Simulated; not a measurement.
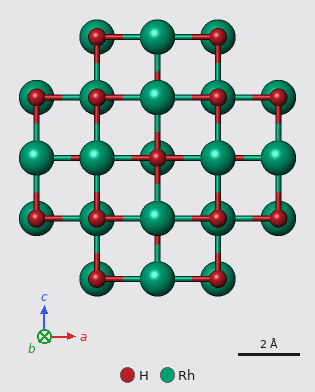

This is the input geometry for a relaxation of solid HRh (set up in Fm-3m). A ball-and-stick model of the conventional cell (4 times the calculation's cell), seen along the b axis. Lengths and directions refer to the drawn axes.

Level of theory: DFT PBEsol, scalar-relativistic, plane waves, PAW.

Input
```yaml
crystal:
  lattice:
    - [0.0, 2.0124788818, 2.0124788818]
    - [2.0124788818, 0.0, 2.0124788818]
    - [2.0124788818, 2.0124788818, 0.0]
  atoms:
    - { symbol: H, position: [0.5, 0.5, 0.5] }
    - { symbol: Rh, position: [0.0, 0.0, 0.0] }
basis:
  ecutwfc: 420
kpoints:
  mp_grid: { grid: [18, 18, 18] }
hamiltonian:
  xc: pbesol
scf:
  occupations: { method: gaussian, width: 0.1 }
output:
  forces: true
  stress: true
  eigenvalues: true
relax:
  adjacent_minimum: "off"
  f_tol: 0.005
  max_steps: 80
  cell: { stress_tol: 0.05 }
```

Question: Predict the outcome.

Answer: No atom moves by more than 0.005 Å relative to the cell. The volume changes by −2.6 %, with a = b = c 4.025 → 3.990 Å (−0.9 %). Near-neighbour distances that change, for instance: Rh2–Rh2 2.846 → 2.821 Å, H1–Rh2 2.012 → 1.995 Å. The space group stays Fm-3m (No. 225). The energy falls by 8.7 meV per cell of the calculation in 2 accepted moves (4 points after the start). All forces vanish by symmetry, so only the cell relaxes. The pressure goes from −6.43 to 0.00 GPa. The line search rejected the trial step at point 1 of the run. The SCF was repeated once at an unchanged geometry on a basis and grid sized afresh for the cell, which shifted the energy by 0.5 meV per cell of the calculation at most.

After the run, drawn alike:

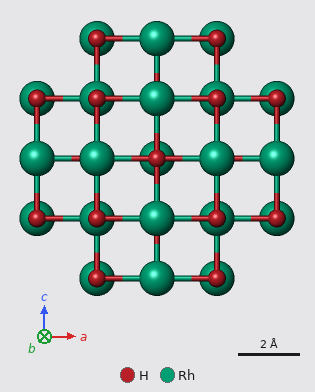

A run of the PBEsol cell relaxation behind this (2 atoms in its input) took 16 s on one thread (processor not recorded). The program was a development build.
